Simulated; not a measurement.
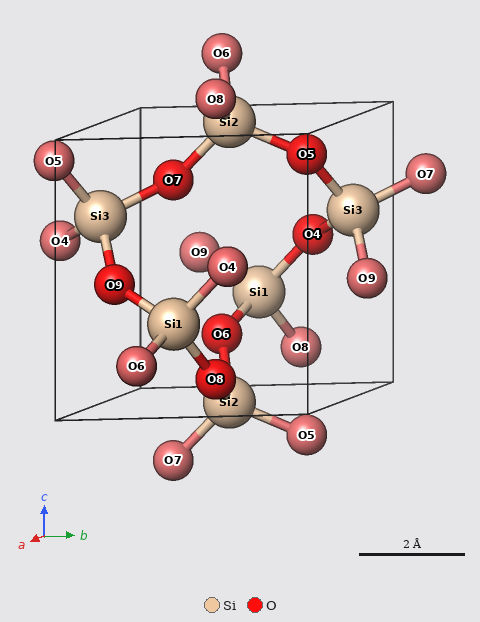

**Figure 1.** The structure (ball-and-stick view of the cell of the calculation, seen slightly off an axis; neighbours outside the cell are drawn fainter; atoms are numbered from 1 in the order of the input). Near neighbours in the crystal (not all of them lie inside the picture): Si has 4 O at 1.61 to 1.62 Å; O has 2 Si at 1.61 to 1.62 Å.

## Band-structure calculation of SiO2 (part 1 of 2)

- system: SiO2 (P3₂21, 9 atoms in the cell)
- method: DFT, PBE0, plane waves, PAW, no spin polarisation

The structure derives from a Materials Project entry. The geometry comes from this level: r2SCAN. Figures and captions count atoms from 1; the log counts them from 0 in places.

Input
```yaml
crystal:
  lattice:
    - [4.9193176492, 0.0, 0.0]
    - [-2.4596588246, 4.2602540535, 0.0]
    - [0.0, 0.0, 5.4152826861]
  atoms:
    - { symbol: Si, position: [0.0, 0.4688423209, 0.3333333333] }
    - { symbol: Si, position: [0.5311576791, 0.5311576791, 0.0] }
    - { symbol: Si, position: [0.4688423209, 0.0, 0.6666666667] }
    - { symbol: O, position: [0.143892462, 0.7307780034, 0.5489082521] }
    - { symbol: O, position: [0.5868855414, 0.856107538, 0.8822415854] }
    - { symbol: O, position: [0.2692219966, 0.4131144586, 0.2155749188] }
    - { symbol: O, position: [0.4131144586, 0.2692219966, 0.7844250812] }
    - { symbol: O, position: [0.856107538, 0.5868855414, 0.1177584146] }
    - { symbol: O, position: [0.7307780034, 0.143892462, 0.4510917479] }
kpoints:
  mp_grid: { grid: [6, 6, 4] }
  band_path:
    path:
      - [0.0, 0.0, 0.0]
      - [0.5, 0.0, 0.0]
      - [0.3333333333, 0.3333333333, 0.0]
      - [0.0, 0.0, 0.5]
      - [0.5, 0.0, 0.5]
      - [0.3333333333, 0.3333333333, 0.5]
      - [0.0, 0.0, 0.05]
    npoints: 1
hamiltonian:
  xc: pbe0
scf:
  occupations: { method: fixed }
  n_extra_bands: 6
output:
  forces: true
  stress: true
  eigenvalues: true
  write_density: true
  write_potential: true
  elf: true
  volumetric_format: npy
```

Launch command:
```bash
dft run input.yaml --threads 4 --pin off --max-ram 6451MiB --backend cpu --events-out ev --progress --plain --runs-dir out
```

What the program printed
```
Warning: output.stress: scf.convergence.dr2_threshold = 1e-7 eV (the SCF's general default) is looser than the 9e-10 eV advised for a printed stress (1e-10 eV for each atom of the cell: 9). What an SCF threshold leaves in a stress goes as its square root, and in the free energy as the threshold itself, and one threshold admits the most on a small cell: of the crystals measured, under no hybrid functional and no lock of the moments, on runs that ended without the residual-converged pass, on stresses that held no estimate of that error, the worst erred by over 100 MPa in a component at 1e-7 eV an atom and by under 5 at 1e-10. Set scf.convergence.dr2_threshold to 9e-10 eV or tighter. The threshold is an SCF's pass mark: one that does not reach it within its budget of iterations ends unconverged, or closes short of it on a stop that the run arms, and scf.convergence.dr2_threshold's page says what that costs each kind of run
Warning: output.stress: scf.exx.energy_threshold = 1e-6 eV is looser than the 9e-8 eV advised for a stress under a hybrid functional (1e-8 eV for each atom of the cell: 9). Every SCF of the exchange loop can meet its threshold on dr2 while the loop round them stops early: no threshold on dr2 bounds what that leaves in the stress. Set scf.exx.energy_threshold to 9e-8 eV or tighter. The threshold is the loop's pass mark: a loop that does not reach it within its budget of cycles ends unconverged, and scf.exx.energy_threshold's page has the law
scf.n_extra_bands = 6 over 24 filled bands (N_el = 48.0): the run solves 30 bands
Engine: dft, x86_64-unknown-linux-gnu
Pseudopotentials: kind: paw
Pseudopotential: Si, paw, valence charge 4, recommended cutoff 420 eV (normal), Si.paw
Pseudopotential: O, paw, valence charge 6, recommended cutoff 420 eV (normal), O.paw
Functional definition: PBE0
  parameter a = 0.25
  parameter kappa = 0.804
  parameter beta = 0.06672455060314922
  exchange = (1 - a)*pbe_x(kappa = kappa, mu = beta*pi^2/3) + a*exact_x
  correlation = pbe_c(beta = beta)
davidson cushion auto → on  (no smearing: the cushion is to keep the highest requested band from converging to the state above it; pin scf.eigensolver.cushion to override)
Crystal: 9 atoms, lattice volume = 113.491 Å³
Basis set: ecut = 420 eV, 2209 PW (Γ), exchange–correlation on 72×72×80 points (8 copies of the dense FFT grid, shifted against one another)
Bands: 30, of which v1, the nominal top of the filled ones, is band 24 counted from 1 (23 counted from 0)
Symmetry: 6 space group operations
Space group: P3221 (ITA 154), of the structure as read, at distance tolerance 4.8e-5 Å
k-points: 24 of 144 (time reversal used)
Non-local potential: Si, projectors of the file, l = 0: 2, l = 1: 2, l = 2: 2
Non-local potential: O, projectors of the file, l = 0: 2, l = 1: 2, l = 2: 1
PAW form: soft (Blöchl's): semilocal exchange-correlation on the pseudo side does not see the compensation charge
PAW frozen core: Si, regenerated for the run's functional, and the local potential with it (the file was generated under x = pbe(κ = 0.804, μ = 0.2195149727645171), c = pbe(β = 0.06672455060314922))
PAW frozen core: O, regenerated for the run's functional, and the local potential with it (the file was generated under x = pbe(κ = 0.804, μ = 0.2195149727645171), c = pbe(β = 0.06672455060314922))
PAW one-centre angular grid: Si, 110 points (default); XC on 64 Gauss nodes
PAW one-centre angular grid: O, 110 points (default); XC on 64 Gauss nodes
Initial density: superposition of atomic densities (neutral atoms: chi_scale 0, normalization atom), corrected by the library's trained network
Initial wavefunctions: pseudopotential atomic-orbital guess
Functional: x = pbe(κ = 0.804, μ = 0.2195149727645171), c = pbe(β = 0.06672455060314922), warm-up for x = 0.75 pbe(κ = 0.804, μ = 0.2195149727645171) + 0.25 exact, c = pbe(β = 0.06672455060314922)
SCF iter   1: F=—  HF=-5322.151851 eV  |F-HF|=—  |Δ(HF+E_count)|=         —  Δρ=1.16e-3  dr2=7.95e-4  ethr=1.77e-3  ⟨swp⟩=2.0  Hψ=5494  notcnv=0
preconditioner: auto → none  [insulator: Δε(μ)=5.946 eV  Ē_g=16.328 eV  n_scr=22 (ndim 8)  ℏωp=24.1 eV  f_vac=0.111]
iter 2 solved again at ethr=1.44e-7 eV; its pass at ethr=1.66e-6 eV (dr2=6.89e-5 eV) is discarded
SCF iter   2: F=-5322.153689 eV  HF=-5322.153194 eV  |F-HF|=4.95e-4  |Δ(HF+E_count)|=   1.34e-3  Δρ=5.18e-4  dr2=6.86e-5  ethr=1.44e-7  ⟨swp⟩=2.2  Hψ=4083  notcnv=0
SCF 1 stopped early in 2 iterations: F = -5322.153689 eV  dr2 = 6.86e-5
  greatest PAW one-centre occupation: 0.862 electrons in one spin orbital (limit 2), on the O atom at site 8 (counted from 0), in its partial waves of l = 0
Initial density: handed on by an earlier stage of this run
Initial wavefunctions: those handed on with the density
Functional: x = 0.75 pbe(κ = 0.804, μ = 0.2195149727645171) + 0.25 exact, c = pbe(β = 0.06672455060314922)
Frozen-core exchange: fock
SCF iter   1: F=—  HF=-5324.296202 eV  |F-HF|=—  |Δ(HF+E_count)|=         —  Δρ=6.46e-3  dr2=3.59e-2  ethr=1.43e-6  ⟨swp⟩=8.2  Hψ=4037  notcnv=0
preconditioner: auto → none  [insulator: Δε(μ)=8.544 eV  Ē_g=19.614 eV  n_scr=22 (ndim 8)  ℏωp=24.1 eV  f_vac=0.110]
SCF iter   2: F=—  HF=-5324.284295 eV  |F-HF|=—  |Δ(HF+E_count)|=   1.19e-2  Δρ=3.54e-3  dr2=6.51e-3  ethr=1.43e-6  ⟨swp⟩=4.9  Hψ=2957  notcnv=0
SCF iter   3: F=—  HF=-5324.302637 eV  |F-HF|=—  |Δ(HF+E_count)|=   1.83e-2  Δρ=1.63e-3  dr2=3.01e-3  ethr=1.43e-6  ⟨swp⟩=4.8  Hψ=2657  notcnv=0
SCF iter   4: F=—  HF=-5324.301669 eV  |F-HF|=—  |Δ(HF+E_count)|=   9.67e-4  Δρ=1.42e-4  dr2=5.40e-5  ethr=1.43e-6  ⟨swp⟩=4.0  Hψ=2344  notcnv=0
SCF iter   5: F=—  HF=-5324.302037 eV  |F-HF|=—  |Δ(HF+E_count)|=   3.68e-4  Δρ=2.40e-4  dr2=5.89e-5  ethr=2.28e-8  ⟨swp⟩=5.4  Hψ=2913  notcnv=0
SCF iter   6: F=-5324.302018 eV  HF=-5324.302019 eV  |F-HF|=1.16e-6  |Δ(HF+E_count)|=   1.82e-5  Δρ=3.08e-5  dr2=2.14e-6  ethr=2.28e-8  ⟨swp⟩=4.0  Hψ=2753  notcnv=0
SCF 2 stopped early in 6 iterations: F = -5324.302018 eV  dr2 = 2.14e-6
  Residual-converged pass: ⟨swp⟩=3.8  Hψ=2049  notcnv=0  max |occ|·‖R‖ = 6.6e-6 eV (tolerance 6.7e-6 eV)  dr2=2.14e-6  dr2_onsite=3.07e-8  max |Δocc| = 0.0e0
  greatest PAW one-centre occupation: 0.866 electrons in one spin orbital (limit 2), on the O atom at site 8 (counted from 0), in its partial waves of l = 0
hybrid outer 1: dexx = +2.161e-2 eV, tail = 3.46e-5 eV
Frozen-core exchange: fock
SCF iter   1: F=—  HF=-5324.302187 eV  |F-HF|=—  |Δ(HF+E_count)|=         —  Δρ=3.90e-5  dr2=5.12e-7  ethr=3.60e-7  ⟨swp⟩=3.8  Hψ=1757  notcnv=0
preconditioner: auto → none  [insulator: Δε(μ)=8.550 eV  Ē_g=19.597 eV  n_scr=22 (ndim 8)  ℏωp=24.1 eV  f_vac=0.120]
SCF iter   2: F=—  HF=-5324.302189 eV  |F-HF|=—  |Δ(HF+E_count)|=   1.33e-6  Δρ=2.97e-5  dr2=6.55e-7  ethr=9.21e-10  ⟨swp⟩=6.0  Hψ=3028  notcnv=0  defer=3
SCF iter   3: F=—  HF=-5324.302188 eV  |F-HF|=—  |Δ(HF+E_count)|=   2.05e-7  Δρ=5.17e-6  dr2=1.14e-8  ethr=9.21e-10  ⟨swp⟩=3.0  Hψ=2162  notcnv=0
SCF iter   4: F=-5324.302188 eV  HF=-5324.302188 eV  |F-HF|=6.51e-9  |Δ(HF+E_count)|=   6.13e-8  Δρ=3.32e-6  dr2=7.88e-9  ethr=1.52e-11  ⟨swp⟩=7.0  Hψ=3038  notcnv=0  defer=28
SCF 3 converged in 4 iterations: F = -5324.302188 eV  dr2 = 7.88e-9
  Residual-converged pass: ⟨swp⟩=2.9  Hψ=1507  notcnv=0  max |occ|·‖R‖ = 9.2e-7 eV (tolerance 9.4e-7 eV)  dr2=7.91e-9  dr2_onsite=4.97e-10  max |Δocc| = 0.0e0
  greatest PAW one-centre occupation: 0.866 electrons in one spin orbital (limit 2), on the O atom at site 7 (counted from 0), in its partial waves of l = 0
```

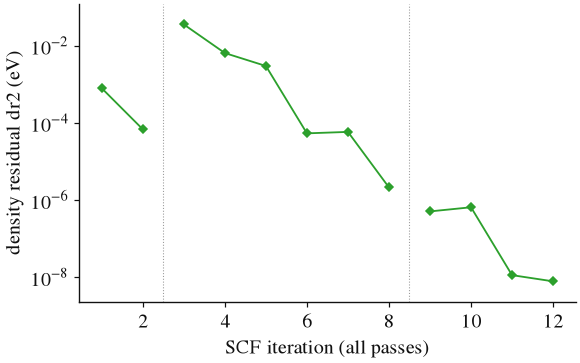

**Figure 2.** Convergence of the self-consistent field: density residual dr2 against the SCF iteration. The run starts with a semilocal functional; after that each stretch between dotted lines is one SCF of the hybrid functional between two exact rebuilds of the exchange operator by the outer loop. Early passes are stopped at a loose threshold. The passes take 2, 6 and 4 iterations.

```
hybrid outer 2: dexx = +6.578e-7 eV, tail = 2.53e-8 eV, Δε = 1.19e-3 eV (about 3.77e-5 eV left of the loop's levels), ΔF = 3.59e-3 eV/Å (tail 3.23e-4)
NSCF: frozen V_eff on 7 k-points
hybrid SCF converged: 2 outer / 10 inner (+2 warm-up), last move |dexx| = 6.58e-7 eV, tail = 2.53e-8 eV
Stability not checked: this state was not tested for a lower state beside it, because the functional holds exact exchange (a hybrid, or Hartree-Fock), whose exchange loop this test does not read (fock_operator; see scf.lower_state_search)
Free energy (F): -5324.302188 eV
Frozen-core exchange: fock
Harris-Foulkes:  -5324.302188 eV  (|F-HF|=6.51e-9)
Internal energy: -5324.302188 eV  (E = F + TS)
E sigma→0 (E₀):  -5324.302188 eV
Fermi energy:    0.768431 eV
--- Per-component energies (eV) ---
  E_band       = -313.064528
  E_kinetic    = 1215.141964
  E_local      = -2950.623786  (includes V_loc(G=0)·N_el)
  E_nonlocal   = 353.071902
  E_hartree    = 1061.774771
  E_xc         = -473.996768
  E_vxc        = -550.557830  (∫ρ·V_xc dr)
  E_exx        = -158.333002  (= α·E_x^exact, valence–valence)
  E_paw        = -2477.671619  (= ΣΔE_a)
  E_vpaw       = -186.990501  (= ΣTr[D̂ρ^β])
  E_aug_tail   = 0.015520  (compensation charges beyond the density's cutoff)
  E_ewald      = -1893.359450
  E_core_change = -0.321718  (= ΣΔE_core)
  E_smearing   = -0.000000  (= −TS)
  E_closure    = 0.000000  (closes the sum)
  Σ components = -5324.302188   (vs F -5324.302188, Δ=-9.09e-13)
--- Forces (eV/Å), atoms counted from 1 ---
  atom   1  Si    -0.00510332     0.00883922     0.00000000
  atom   2  Si    -0.00510332    -0.00883922    -0.00000000
  atom   3  Si     0.01020665     0.00000000    -0.00000000
  atom   4  O      0.06760111     0.00726761    -0.04238384
  atom   5  O     -0.02750663    -0.06217809    -0.04238384
  atom   6  O     -0.04009449     0.05491048    -0.04238384
  atom   7  O      0.06760111    -0.00726761     0.04238384
  atom   8  O     -0.04009449    -0.05491048     0.04238384
  atom   9  O     -0.02750663     0.06217809     0.04238384
  max |Σ_I F_I| component: 3.47e-17 eV/Å
--- Stress (GPa, compression-positive) ---
        0.048231       0.000000      -0.000000
        0.000000       0.048231       0.000000
       -0.000000       0.000000       0.010049
  P = ⅓ Tr σ = 0.0355 GPa (0.355 kbar)
--- Band table (eV; the first three rows and the last of 24) ---
  k-point 0: bands = ["-20.1929", "-18.5946", "-18.5946", "-17.9204", "-17.9009", "-17.9009", "-7.8298", "-7.8298", "-4.8725", "-4.7901", "-4.6452", "-4.6452", "-2.3449", "-2.3449", "-2.1106", "-1.8229", "-0.7444", "-0.7444", "-0.7175", "-0.3023", "-0.3023", "0.0091", "0.4485", "0.4485", "9.3180", "12.7852", "12.7852", "13.3105", "13.3105", "14.6065"]
  k-point 1: bands = ["-20.0647", "-19.1738", "-18.1264", "-17.9204", "-17.9137", "-17.8854", "-8.6688", "-6.7333", "-5.1106", "-4.9508", "-4.8730", "-4.2297", "-2.4132", "-2.1095", "-2.0215", "-1.6041", "-1.0453", "-0.8864", "-0.7940", "-0.7752", "-0.3572", "0.1736", "0.5318", "0.6629", "9.9393", "12.6357", "12.6988", "12.7442", "13.7908", "14.4159"]
  k-point 2: bands = ["-19.7025", "-19.7025", "-17.9427", "-17.9193", "-17.9193", "-17.8782", "-8.9842", "-5.7292", "-5.7292", "-5.0279", "-5.0279", "-3.9985", "-2.0951", "-2.0951", "-2.0497", "-1.3525", "-1.3525", "-1.1181", "-1.1181", "-0.8091", "-0.4885", "0.5199", "0.5199", "0.6701", "11.3596", "11.3596", "12.4644", "13.2887", "13.2887", "14.2165"]
  k-point 23: bands = ["-19.5757", "-18.9135", "-18.9135", "-18.0179", "-17.9581", "-17.9581", "-7.2485", "-7.2485", "-6.0378", "-4.5253", "-4.5253", "-4.3753", "-2.6717", "-2.1837", "-2.1837", "-1.3045", "-1.3045", "-1.2788", "-0.2729", "-0.2081", "-0.2081", "-0.0250", "0.1574", "0.1574", "12.6440", "13.2482", "13.2482", "13.6224", "13.6224", "13.7434"]
```

Cost: the PBE0 single point behind this (9 atoms in its input) took 4.3 min of wall time on 4 threads of AMD EPYC (Zen 3), with a peak memory of 2.8 GiB. The host was shared, and the program was a development build.
